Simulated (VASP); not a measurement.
# AlAs: optical-spectrum calculation (part 3 of 3)

Continued. System: AlAs (2 atoms in the cell). Method: Kohn-Sham DFT of a periodic cell, PBE, VASP PAW PBE potentials, recommended, no spin polarisation (VASP 6.6.1); cutoff 520 eV, 8×8×8 k-mesh, Gaussian smearing of 0.03 eV. The structure derives from an entry of the Crystallography Open Database.

Geometry of the input (Å; fractional positions):
```
0.0000  2.8409  2.8409
2.8409  0.0000  2.8409
2.8409  2.8409  0.0000
Al 0.0000  0.0000  0.0000
As 0.2500  0.2500  0.2500
```

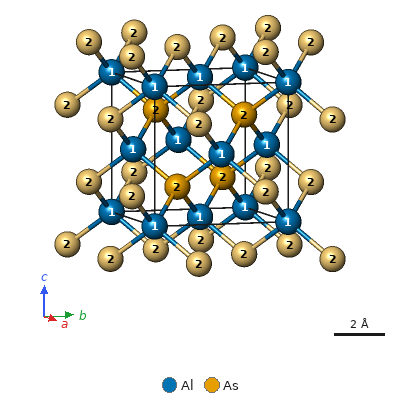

Fig. 1: The structure as given in the input (ball-and-stick view of the cell 4 times as large as that of the calculation, set on its symmetry axes, seen slightly off an axis; neighbours outside the cell are drawn fainter; atoms are numbered from 1 in the order of the input).

**Parts of OUTCAR, continued**
```
  frequency dependent IMAGINARY DIELECTRIC FUNCTION (independent particle, no local field effects) current-current
     E(ev)      X         Y         Z        XY        YZ        ZX
  --------------------------------------------------------------------------------------------------------------
     0.00000    24.69817    24.69817    24.69817     0.00000     0.00000     0.00000
     0.76266     1.33519     1.33519     1.33519     0.00000     0.00000     0.00000
     1.52531     0.92465     0.92465     0.92465    -0.00000    -0.00000     0.00000
     2.28797     1.13239     1.13239     1.13239    -0.00000    -0.00000     0.00000
     3.05062    16.24381    16.24381    16.24381    -0.00000     0.00000    -0.00000
     3.81328    29.73556    29.73556    29.73556    -0.00000    -0.00000    -0.00000
     4.57593     9.00413     9.00413     9.00413    -0.00000    -0.00000     0.00000
     5.33859    16.98188    16.98188    16.98188    -0.00000    -0.00000     0.00000
     6.10125     6.50097     6.50097     6.50097     0.00000    -0.00000     0.00000
     6.86390     3.69895     3.69895     3.69895     0.00000    -0.00000     0.00000
     7.62656     1.94795     1.94795     1.94795    -0.00000    -0.00000    -0.00000
     8.38921     2.81774     2.81774     2.81774    -0.00000     0.00000     0.00000
     9.15187     1.68650     1.68650     1.68650    -0.00000     0.00000     0.00000
     9.91452     0.98488     0.98488     0.98488     0.00000    -0.00000    -0.00000
    10.67718     0.69161     0.69161     0.69161     0.00000    -0.00000    -0.00000
    11.43984     0.74380     0.74380     0.74380     0.00000    -0.00000    -0.00000
    12.20249     0.36284     0.36284     0.36284    -0.00000    -0.00000    -0.00000
    12.96515     0.41011     0.41011     0.41011    -0.00000     0.00000    -0.00000
    13.72780     0.41422     0.41422     0.41422     0.00000     0.00000     0.00000
    14.49046     0.23052     0.23052     0.23052     0.00000     0.00000     0.00000
    15.25311     0.36281     0.36281     0.36281    -0.00000     0.00000     0.00000
    16.01577     0.18928     0.18928     0.18928     0.00000     0.00000    -0.00000
    16.77843     0.14535     0.14535     0.14535    -0.00000    -0.00000    -0.00000
    17.54108     0.11693     0.11693     0.11693     0.00000    -0.00000     0.00000
    18.30374     0.15409     0.15409     0.15409    -0.00000    -0.00000    -0.00000
    19.06639     0.04700     0.04700     0.04700     0.00000     0.00000     0.00000
    19.82905     0.09670     0.09670     0.09670    -0.00000    -0.00000     0.00000
    20.59170     0.08218     0.08218     0.08218    -0.00000     0.00000     0.00000
    21.35436     0.10902     0.10902     0.10902    -0.00000     0.00000     0.00000
    22.11702     0.09407     0.09407     0.09407    -0.00000    -0.00000    -0.00000
    22.87967     0.06759     0.06759     0.06759    -0.00000    -0.00000    -0.00000
    23.64233     0.04960     0.04960     0.04960     0.00000     0.00000     0.00000
    24.40498     0.05469     0.05469     0.05469     0.00000    -0.00000    -0.00000
    25.16764     0.03595     0.03595     0.03595     0.00000    -0.00000     0.00000
    25.93029     0.02058     0.02058     0.02058    -0.00000    -0.00000    -0.00000
    26.69295     0.04580     0.04580     0.04580     0.00000    -0.00000    -0.00000
    27.45561     0.01729     0.01729     0.01729    -0.00000    -0.00000    -0.00000
    28.21826     0.01177     0.01177     0.01177     0.00000     0.00000     0.00000
    28.98092     0.01843     0.01843     0.01843     0.00000     0.00000    -0.00000
    29.74357     0.01503     0.01503     0.01503     0.00000     0.00000     0.00000
    30.50623     0.01113     0.01113     0.01113     0.00000     0.00000    -0.00000
    31.26888     0.00598     0.00598     0.00598    -0.00000    -0.00000    -0.00000
    32.03154     0.01089     0.01089     0.01089     0.00000     0.00000    -0.00000
    32.79420     0.01261     0.01261     0.01261     0.00000     0.00000    -0.00000
    33.55685     0.00922     0.00922     0.00922    -0.00000     0.00000    -0.00000
    34.31951     0.00867     0.00867     0.00867     0.00000    -0.00000    -0.00000
    35.08216     0.00558     0.00558     0.00558    -0.00000    -0.00000    -0.00000
    35.84482     0.00324     0.00324     0.00324     0.00000    -0.00000    -0.00000
    36.60747     0.00867     0.00867     0.00867    -0.00000    -0.00000     0.00000
    37.37013     0.01290     0.01290     0.01290    -0.00000    -0.00000    -0.00000
    38.13279     0.00743     0.00743     0.00743    -0.00000    -0.00000    -0.00000
    38.89544     0.00711     0.00711     0.00711    -0.00000    -0.00000    -0.00000
    39.65810     0.00565     0.00565     0.00565     0.00000     0.00000    -0.00000
    40.42075     0.00675     0.00675     0.00675     0.00000    -0.00000    -0.00000
    41.18341     0.00565     0.00565     0.00565     0.00000     0.00000    -0.00000
    41.94606     0.00653     0.00653     0.00653     0.00000     0.00000    -0.00000
    42.70872     0.00608     0.00608     0.00608    -0.00000    -0.00000    -0.00000
    43.47138     0.00346     0.00346     0.00346     0.00000     0.00000    -0.00000
    44.23403     0.00537     0.00537     0.00537    -0.00000    -0.00000     0.00000
    44.99669     0.00384     0.00384     0.00384     0.00000     0.00000    -0.00000
    45.75934     0.00412     0.00412     0.00412    -0.00000    -0.00000    -0.00000
    46.52200     0.00422     0.00422     0.00422    -0.00000    -0.00000    -0.00000
    47.28465     0.00497     0.00497     0.00497     0.00000     0.00000     0.00000
    48.04731     0.00490     0.00490     0.00490    -0.00000    -0.00000    -0.00000
    48.80997     0.00255     0.00255     0.00255    -0.00000     0.00000    -0.00000
    49.57262     0.00393     0.00393     0.00393    -0.00000    -0.00000    -0.00000
    50.33528     0.00430     0.00430     0.00430     0.00000    -0.00000    -0.00000
    51.09793     0.00657     0.00657     0.00657    -0.00000     0.00000    -0.00000
    51.86059     0.00267     0.00267     0.00267    -0.00000    -0.00000     0.00000
    52.62324     0.00250     0.00250     0.00250    -0.00000    -0.00000    -0.00000
    53.38590     0.00148     0.00148     0.00148    -0.00000    -0.00000    -0.00000
    54.14855     0.00104     0.00104     0.00104     0.00000    -0.00000    -0.00000
    54.91121     0.00185     0.00185     0.00185     0.00000     0.00000    -0.00000
    55.67387     0.00167     0.00167     0.00167     0.00000     0.00000    -0.00000
    56.43652     0.00045     0.00045     0.00045    -0.00000    -0.00000    -0.00000
    57.19918     0.00120     0.00120     0.00120    -0.00000     0.00000    -0.00000
    57.96183     0.00054     0.00054     0.00054     0.00000     0.00000    -0.00000
    58.72449     0.00126     0.00126     0.00126    -0.00000     0.00000    -0.00000
    59.48714     0.00081     0.00081     0.00081     0.00000     0.00000    -0.00000
    60.24980     0.00026     0.00026     0.00026    -0.00000    -0.00000    -0.00000
    61.01246     0.00008     0.00008     0.00008     0.00000    -0.00000    -0.00000
    61.77511     0.00001     0.00001     0.00001     0.00000    -0.00000    -0.00000
    62.53777     0.00001     0.00001     0.00001     0.00000    -0.00000    -0.00000
    63.30042     0.00001     0.00001     0.00001     0.00000    -0.00000    -0.00000
    64.06308     0.00001     0.00001     0.00001     0.00000    -0.00000    -0.00000
    64.82573     0.00001     0.00001     0.00001     0.00000    -0.00000    -0.00000
    65.58839     0.00000     0.00000     0.00000     0.00000    -0.00000    -0.00000
    66.35105     0.00000     0.00000     0.00000     0.00000    -0.00000    -0.00000
    67.11370     0.00000     0.00000     0.00000     0.00000    -0.00000    -0.00000
    67.87636     0.00000     0.00000     0.00000     0.00000    -0.00000    -0.00000
    68.63901     0.00000     0.00000     0.00000     0.00000    -0.00000    -0.00000
    69.40167     0.00000     0.00000     0.00000     0.00000    -0.00000    -0.00000
    70.16432     0.00000     0.00000     0.00000     0.00000    -0.00000    -0.00000
    70.92698     0.00000     0.00000     0.00000     0.00000    -0.00000    -0.00000
    71.68964     0.00000     0.00000     0.00000     0.00000    -0.00000    -0.00000
    72.45229     0.00000     0.00000     0.00000     0.00000    -0.00000    -0.00000
    73.21495     0.00000     0.00000     0.00000     0.00000    -0.00000    -0.00000
    73.97760     0.00000     0.00000     0.00000     0.00000    -0.00000    -0.00000
    74.74026     0.00000     0.00000     0.00000     0.00000    -0.00000    -0.00000
    75.50291     0.00000     0.00000     0.00000     0.00000    -0.00000    -0.00000

  frequency dependent      REAL DIELECTRIC FUNCTION (independent particle, no local field effects) current-current
     E(ev)        X           Y           Z          XY          YZ          ZX
  --------------------------------------------------------------------------------------------------------------
     0.00000    10.41118    10.41118    10.41118    -0.00000    -0.00000     0.00000
     0.76266    10.78128    10.78128    10.78128    -0.00000    -0.00000     0.00000
     1.52531    12.29766    12.29766    12.29766    -0.00000    -0.00000     0.00000
     2.28797    14.43730    14.43730    14.43730    -0.00000    -0.00000     0.00000
     3.05062     3.83202     3.83202     3.83202    -0.00000    -0.00000     0.00000
     3.81328    26.18138    26.18138    26.18138    -0.00000    -0.00000     0.00000
     4.57593    -3.40716    -3.40716    -3.40716     0.00000     0.00000     0.00000
     5.33859     5.50102     5.50102     5.50102     0.00000    -0.00000     0.00000
     6.10125    -5.27014    -5.27014    -5.27014     0.00000     0.00000    -0.00000
     6.86390    -4.12406    -4.12406    -4.12406     0.00000     0.00000    -0.00000
     7.62656    -3.41689    -3.41689    -3.41689    -0.00000     0.00000     0.00000
     8.38921    -2.91078    -2.91078    -2.91078     0.00000     0.00000    -0.00000
     9.15187    -2.57169    -2.57169    -2.57169     0.00000     0.00000    -0.00000
     9.91452    -1.78875    -1.78875    -1.78875     0.00000     0.00000    -0.00000
    10.67718    -2.05469    -2.05469    -2.05469     0.00000     0.00000    -0.00000
    11.43984    -1.24582    -1.24582    -1.24582    -0.00000     0.00000    -0.00000
    12.20249    -0.82970    -0.82970    -0.82970     0.00000     0.00000    -0.00000
    12.96515    -0.50991    -0.50991    -0.50991     0.00000     0.00000    -0.00000
    13.72780    -0.40600    -0.40600    -0.40600     0.00000     0.00000     0.00000
    14.49046    -0.17516    -0.17516    -0.17516     0.00000     0.00000     0.00000
    15.25311    -0.17087    -0.17087    -0.17087     0.00000     0.00000    -0.00000
    16.01577    -0.16119    -0.16119    -0.16119     0.00000     0.00000    -0.00000
    16.77843     0.12755     0.12755     0.12755     0.00000     0.00000    -0.00000
    17.54108     0.19971     0.19971     0.19971     0.00000     0.00000    -0.00000
    18.30374     0.16016     0.16016     0.16016     0.00000     0.00000    -0.00000
    19.06639     0.23146     0.23146     0.23146     0.00000     0.00000    -0.00000
    19.82905     0.36156     0.36156     0.36156     0.00000     0.00000     0.00000
    20.59170     0.42577     0.42577     0.42577     0.00000     0.00000    -0.00000
    21.35436     0.40341     0.40341     0.40341     0.00000     0.00000    -0.00000
    22.11702     0.44937     0.44937     0.44937     0.00000     0.00000    -0.00000
    22.87967     0.48950     0.48950     0.48950     0.00000     0.00000    -0.00000
    23.64233     0.52490     0.52490     0.52490     0.00000     0.00000    -0.00000
    24.40498     0.55464     0.55464     0.55464     0.00000     0.00000    -0.00000
    25.16764     0.58095     0.58095     0.58095     0.00000     0.00000    -0.00000
    25.93029     0.60337     0.60337     0.60337     0.00000     0.00000    -0.00000
    26.69295     0.64387     0.64387     0.64387     0.00000     0.00000    -0.00000
    27.45561     0.64215     0.64215     0.64215     0.00000     0.00000    -0.00000
    28.21826     0.67008     0.67008     0.67008     0.00000     0.00000    -0.00000
    28.98092     0.69297     0.69297     0.69297     0.00000     0.00000    -0.00000
    29.74357     0.70365     0.70365     0.70365     0.00000     0.00000    -0.00000
    30.50623     0.72528     0.72528     0.72528     0.00000     0.00000    -0.00000
    31.26888     0.73820     0.73820     0.73820     0.00000     0.00000    -0.00000
    32.03154     0.75265     0.75265     0.75265     0.00000     0.00000    -0.00000
    32.79420     0.76592     0.76592     0.76592     0.00000     0.00000    -0.00000
    33.55685     0.77179     0.77179     0.77179     0.00000     0.00000    -0.00000
    34.31951     0.78623     0.78623     0.78623     0.00000     0.00000    -0.00000
    35.08216     0.79755     0.79755     0.79755     0.00000     0.00000    -0.00000
    35.84482     0.80511     0.80511     0.80511     0.00000     0.00000    -0.00000
    36.60747     0.81767     0.81767     0.81767     0.00000     0.00000    -0.00000
    37.37013     0.82795     0.82795     0.82795     0.00000     0.00000    -0.00000
    38.13279     0.82953     0.82953     0.82953     0.00000     0.00000    -0.00000
    38.89544     0.83552     0.83552     0.83552     0.00000     0.00000    -0.00000
    39.65810     0.84216     0.84216     0.84216     0.00000     0.00000    -0.00000
    40.42075     0.84660     0.84660     0.84660     0.00000     0.00000    -0.00000
    41.18341     0.85381     0.85381     0.85381     0.00000     0.00000    -0.00000
    41.94606     0.85918     0.85918     0.85918     0.00000     0.00000    -0.00000
    42.70872     0.86356     0.86356     0.86356     0.00000     0.00000    -0.00000
    43.47138     0.86803     0.86803     0.86803     0.00000     0.00000    -0.00000
    44.23403     0.87285     0.87285     0.87285     0.00000     0.00000    -0.00000
    44.99669     0.87753     0.87753     0.87753     0.00000     0.00000    -0.00000
    45.75934     0.88188     0.88188     0.88188     0.00000     0.00000    -0.00000
    46.52200     0.88397     0.88397     0.88397     0.00000     0.00000    -0.00000
    47.28465     0.88926     0.88926     0.88926     0.00000     0.00000    -0.00000
    48.04731     0.89220     0.89220     0.89220     0.00000     0.00000    -0.00000
    48.80997     0.89536     0.89536     0.89536     0.00000     0.00000    -0.00000
    49.57262     0.89886     0.89886     0.89886     0.00000     0.00000    -0.00000
    50.33528     0.90076     0.90076     0.90076     0.00000     0.00000    -0.00000
    51.09793     0.90275     0.90275     0.90275     0.00000     0.00000    -0.00000
    51.86059     0.90629     0.90629     0.90629     0.00000     0.00000    -0.00000
    52.62324     0.90903     0.90903     0.90903     0.00000     0.00000    -0.00000
    53.38590     0.91157     0.91157     0.91157     0.00000     0.00000    -0.00000
    54.14855     0.91409     0.91409     0.91409     0.00000     0.00000    -0.00000
    54.91121     0.91656     0.91656     0.91656     0.00000     0.00000    -0.00000
    55.67387     0.91833     0.91833     0.91833     0.00000     0.00000    -0.00000
    56.43652     0.92139     0.92139     0.92139     0.00000     0.00000    -0.00000
    57.19918     0.92333     0.92333     0.92333     0.00000     0.00000    -0.00000
    57.96183     0.92555     0.92555     0.92555     0.00000     0.00000    -0.00000
    58.72449     0.92750     0.92750     0.92750     0.00000     0.00000    -0.00000
    59.48714     0.92945     0.92945     0.92945     0.00000     0.00000    -0.00000
    60.24980     0.93095     0.93095     0.93095     0.00000     0.00000    -0.00000
    61.01246     0.93286     0.93286     0.93286     0.00000     0.00000    -0.00000
    61.77511     0.93483     0.93483     0.93483     0.00000     0.00000    -0.00000
    62.53777     0.93658     0.93658     0.93658     0.00000     0.00000    -0.00000
    63.30042     0.93823     0.93823     0.93823     0.00000     0.00000    -0.00000
    64.06308     0.93980     0.93980     0.93980     0.00000     0.00000    -0.00000
    64.82573     0.94129     0.94129     0.94129     0.00000     0.00000    -0.00000
    65.58839     0.94272     0.94272     0.94272     0.00000     0.00000    -0.00000
    66.35105     0.94410     0.94410     0.94410     0.00000     0.00000    -0.00000
    67.11370     0.94542     0.94542     0.94542     0.00000     0.00000    -0.00000
    67.87636     0.94669     0.94669     0.94669     0.00000     0.00000    -0.00000
    68.63901     0.94792     0.94792     0.94792     0.00000     0.00000    -0.00000
    69.40167     0.94910     0.94910     0.94910     0.00000     0.00000    -0.00000
    70.16432     0.95024     0.95024     0.95024     0.00000     0.00000    -0.00000
    70.92698     0.95134     0.95134     0.95134     0.00000     0.00000    -0.00000
    71.68964     0.95240     0.95240     0.95240     0.00000     0.00000    -0.00000
    72.45229     0.95343     0.95343     0.95343     0.00000     0.00000    -0.00000
    73.21495     0.95443     0.95443     0.95443     0.00000     0.00000    -0.00000
    73.97760     0.95539     0.95539     0.95539     0.00000     0.00000    -0.00000
    74.74026     0.95632     0.95632     0.95632     0.00000     0.00000    -0.00000
    75.50291     0.95722     0.95722     0.95722     0.00000     0.00000    -0.00000
```

**CONTCAR**
```
AlAs
   1.00000000000000
     0.0000000000000000    2.8408844734000001    2.8408844734000001
     2.8408844734000001    0.0000000000000000    2.8408844734000001
     2.8408844734000001    2.8408844734000001    0.0000000000000000
  Al              As
     1     1
Direct
     0.0000000000000000    0.0000000000000000    0.0000000000000000
     0.2500000000000000    0.2500000000000000    0.2500000000000000

  0.00000000E+00  0.00000000E+00  0.00000000E+00
  0.00000000E+00  0.00000000E+00  0.00000000E+00
```

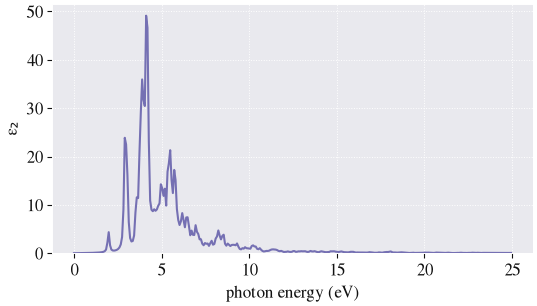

Fig. 2: Imaginary part of the dielectric function (first component that the program prints). The highest peak, 49.1, lies at 4.12 eV.

**Key numbers**

- outcome: converged
- space group (tolerance 0.01 Å): F-43m (216)
- electrons treated: 8
- free energy: −9.3808 eV
- Fermi energy of the self-consistent step: 3.918 eV
- gap on the k-point mesh: 1.45 eV
- pressure: 1.91 GPa
- largest force (length of the vector): under 0.001 eV/Å
- wall time: 32 s
- peak memory: 0.2 GiB

Hardware used: one MPI rank of Intel Xeon 6975P-C (Granite Rapids). The host was shared with other jobs.
